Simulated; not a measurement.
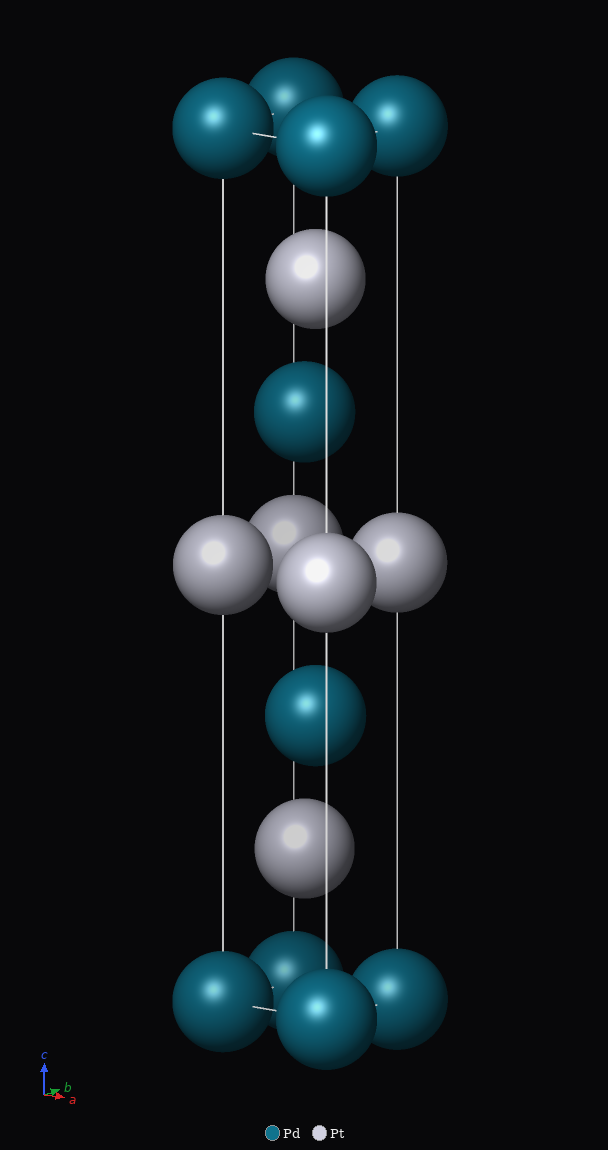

Structure drawing (spheres-only), viewed slightly off an axis. The edges of the conventional unit cell are marked.

Q: Formula?

A: PdPt. The cell holds 3 Pd, 3 Pt, counting shared atoms by their share.

Q: What are the crystal system and the lattice centring?

A: Rhombohedral (trigonal R) lattice; the crystal system is trigonal.

Q: What space-group symmetry does the structure have?

A: R-3m (No. 166), with Pd on 3a and Pt on 3b.

The structure comes from a structure listed in the Materials Project. The cell was then strained or its atoms displaced on purpose. An electronic-structure calculation with the program was run on it.

At this level of theory the cell isn't at rest (compressed, at 28 GPa), so its distances can differ from those at equilibrium, the more so the softer the solid.

The PBEsol single point behind this (2 atoms in its input) needed 29 s of wall time on one thread (processor not recorded). The program was a development build.
